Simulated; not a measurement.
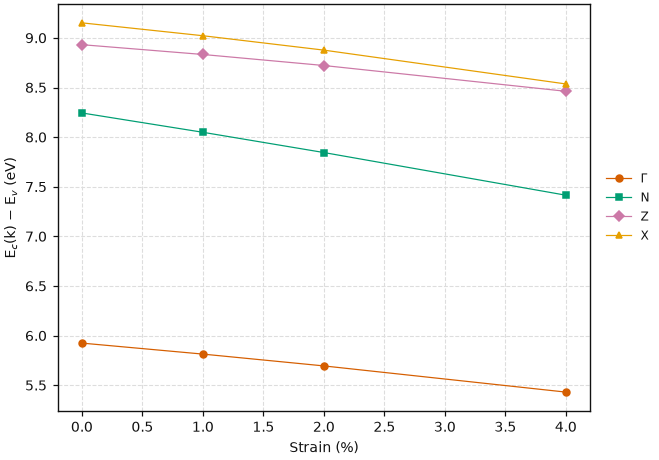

Lowest conduction level at each named k point, counted from the valence-band top at Γ.

System: SiO2, space group I-42d (No. 122), 6 atoms in the primitive cell; unstrained, a = 4.955 Å, c = 7.311 Å (tetragonal axes). The cell is strained along x and y by the value listed, with the other lengths fixed. The atoms keep their fractional positions. Level of theory: PBE, built-in PAW, no spin polarisation, no spin-orbit coupling, 6×6×6 k mesh, 420 eV cutoff, Fermi-Dirac smearing of 0.05 eV.

> How does each level move from 0 % to +4 %?

Γ falls by 0.49 eV, N falls by 0.82 eV, Z falls by 0.47 eV and X falls by 0.61 eV.

> Which of these conduction levels is lowest, and does that change?

The lowest is the one at Γ, over the whole range, so among these points the gap stays direct.

The values:
```
strain  Γ (eV)  N (eV)  Z (eV)  X (eV)  gap on the mesh (eV)
   0 %    5.92    8.24    8.93    9.15                  5.92
  +1 %    5.81    8.05    8.83    9.02                  5.81
  +2 %    5.69    7.84    8.72    8.88                  5.69
  +4 %    5.43    7.42    8.46    8.54                  5.43
```

LDA, GGA and most meta-GGA functionals understate gaps. The cell comes from a database of computed structures, and whether it is the stable form of this composition wasn't checked.

Cost: 4 timed runs behind this (PBE single point; inputs of 6 atoms) took 2.2 to 3.1 s of wall time each, on 2 threads of Arm Neoverse V2. Launch command: `dft run input.yaml --threads 2 --pin off --max-ram 5632MiB --backend cpu --events-out ev --progress --plain --runs-dir out`. The hosts were shared with other jobs. The program was a development build.
